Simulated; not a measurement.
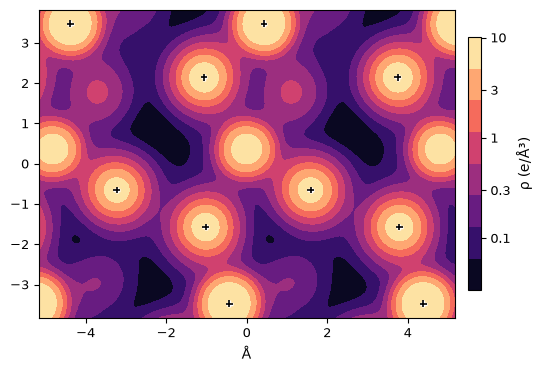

The valence pseudo-density on a plane through atoms (crosses mark nuclei in the plane).

The calculation used an electronic-structure code, Kohn-Sham DFT of a periodic cell, PBE, built-in PAW.

Candidates:
A. InSe, a = 4.05 Å, b = 4.05 Å, c = 18.05 Å, α = 90.00°, β = 90.00°, γ = 120.00°. Space group P-6m2; a structure from a database of computed crystals, not necessarily the ambient phase.
B. TiO2, a = 4.81 Å, b = 4.87 Å, c = 5.04 Å, α = 90.00°, β = 99.86°, γ = 90.00°. Space group P2₁/c; a structure from a database of computed crystals, not necessarily the ambient phase; computed pressure about 4 GPa in this cell.
C. SnO2, a = 2.83 Å, b = 2.96 Å, c = 4.68 Å, α = 90.00°, β = 90.00°, γ = 90.00°. Space group Pmmm; a generated structure, not necessarily the stable one; computed pressure about 30 GPa in this cell.

Q: Which candidate gave the map?

A: Candidate B: TiO2 on the (011) plane of the conventional cell, which holds Ti and O. Ti–O (2.00 Å): the density is about 0.65 e/Å³ at the midpoint.

Time and hardware: 3 timed runs behind this (inputs of 3 to 12 atoms) took 10 to 47 s of wall time each, on 2 to 4 threads of Arm Neoverse V1 or Arm Neoverse V2. The hosts were shared, and the program was a development build.
